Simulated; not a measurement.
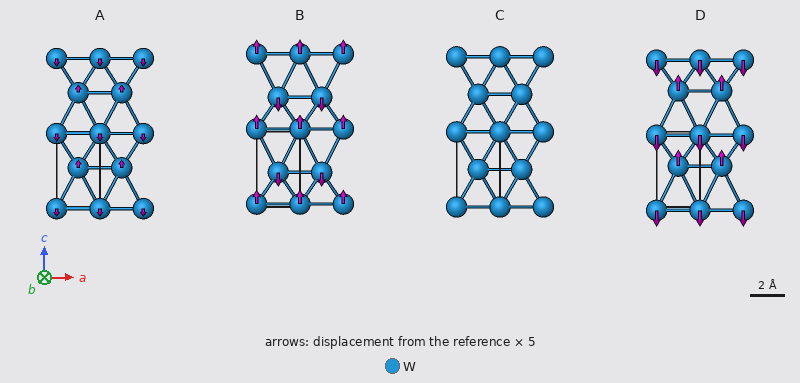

A scan of a crystal of W (Im-3m): a normal mode of wave vector (0, 0, 1/2) of the primitive cell, folded into a doubled cell, is frozen in with the cell fixed, the amplitude being the largest displacement of an atom. The picture is a ball-and-stick view of the cell of the calculation, repeated 2 × 3 × 2 with one cell outlined, seen along the b axis. Purple arrows: displacements from the reference.

Theory: DFT PBE, scalar-relativistic, plane waves, PAW. (plane-wave cutoff 420 eV; k-point mesh 22 × 22 × 14; occupations gaussian; smearing width 0.15 eV; no spin polarisation). Energies (free energies at the smearing named) are counted from the relaxed crystal.

Rank the frames from lowest to highest energy.

Answer. Lowest first: C (the amplitude 0.00 Å, 0 meV/cell), A (the amplitude −0.10 Å, 310 meV/cell), B (the amplitude 0.175 Å, 931 meV/cell), D (the amplitude −0.20 Å, 1211 meV/cell). Over the whole scan: the harmonic wavenumber of the mode is 216 cm⁻¹, a stable vibration. Of the computed points the lowest is at the amplitude 0.00 Å, 0 meV/cell. At the ends of the scan the energy is 1211 meV/cell (−0.20 Å) and 1211 meV/cell (0.20 Å). The well is symmetric. At the highest point the shortest interatomic distance is 2.44 Å, against 2.76 Å in the reference. The distortion takes the space group from Im-3m to Cmme.

Wall-clock times, where recorded: PBE single point (9 runs, 2 atoms), 9.5 to 13 s each; PBE phonon run, 55 s. They ran on 2 threads of AMD EPYC 7R43 (Zen 3). Launch command: `dft run input.yaml --threads 2 --pin off --max-ram 5120MiB --backend cpu --events-out ev --progress --plain --runs-dir out`. Each time covers all that its run computed. The hosts were shared with other jobs. The program was a development build.
